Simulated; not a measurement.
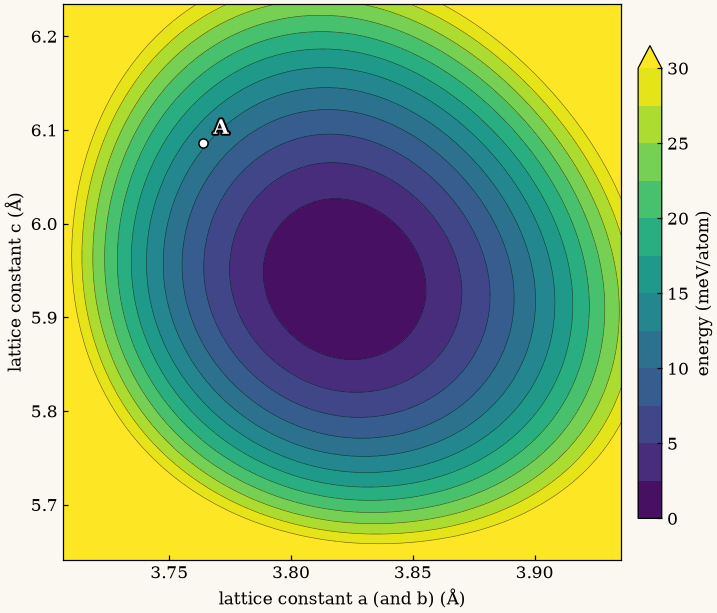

SnP (I4mm, No. 107; 2 atoms in the cell). 
- The energy is mapped over the lattice constants a and c of the conventional cell.
- First axis: lattice constant a (and b). Second axis: lattice constant c.
- Nothing is relaxed (fractional coordinates fixed).
- The scan uses a 5 × 5 grid.
- All energies are given in meV/atom relative to the lowest grid point.
- These are results of DFT PBEsol, scalar-relativistic, plane waves, PAW, not measurements. Settings: cutoff 420 eV, k-mesh 16×16×16, gaussian smearing 0.15 eV, no spin polarisation.

The picture shows filled contours, one colour for all values above the top of the scale, the point A. Between grid points the surface is interpolated.

### Which way does the force act at A, and how strong is it?

A, at lattice constant a (and b) = 3.764 Å, lattice constant c = 6.086 Å, is not a stationary point. The computed force is 250 meV/atom for each Å towards larger values of lattice constant a (and b) and 77 meV/atom for each Å towards smaller values of lattice constant c.

The run behind this (2 atoms in its input) took 8 min (wall time) on one thread of Arm Neoverse V2. Command: `dft run input.yaml --threads 1 --pin off --max-ram 2048MiB --backend cpu --events-out ev --progress --plain --runs-dir out`. The host was shared with other jobs. The program was a development build.
